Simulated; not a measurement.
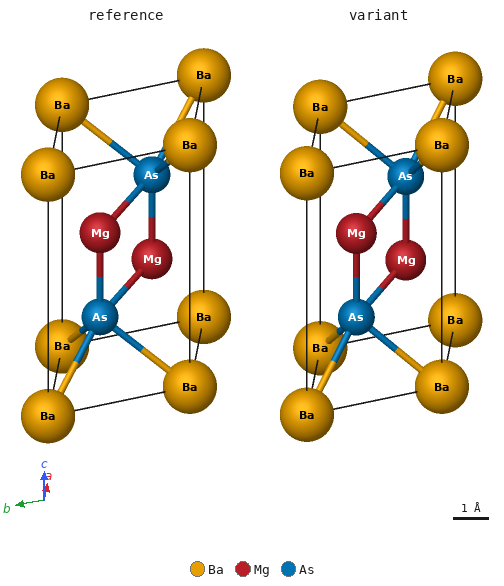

Left: solid BaMg$_{2}$As$_{2}$ (built on the database structure type) at its r2SCAN-relaxed geometry. Right: the same structure after one change, at the same scale. A ball-and-stick model of the cell of the calculation, seen from a free direction.

These are results of DFT, HSE06, plane waves, PAW, not measurements. Set-up: plane-wave cutoff 420 eV; k-point mesh 6 × 6 × 2; occupations fixed; no spin polarisation.

### Which change leads from the left to the right?

The cell is strained by 0.0 % along c and −4.8 % across it (volume −9.4 %). The atoms were relaxed with r2SCAN under that strain, and this is a single point on that geometry.

### What does the change do?

Near-neighbour distances before and after: As–Mg 2.708 → 2.598 to 2.687 Å, As–Ba 3.352 → 3.255 Å. The space group stays P-3m1 (No. 164). The energy rises by 52.5 meV per atom. The pressure goes from −0.1 to 5.8 GPa. The principal stresses (compression positive) are 3.0 GPa along c and 7.2 GPa across it. The largest forces, 0.077 eV/Å, act on 2 As atoms of the calculation's cell.

Run times: of two timed runs behind this (HSE06 single point; inputs of 5 atoms), the shorter took 68 s of wall time and the longer 78 s, on 4 threads of Arm Neoverse V2. The hosts were shared with other jobs. The program was a development build.
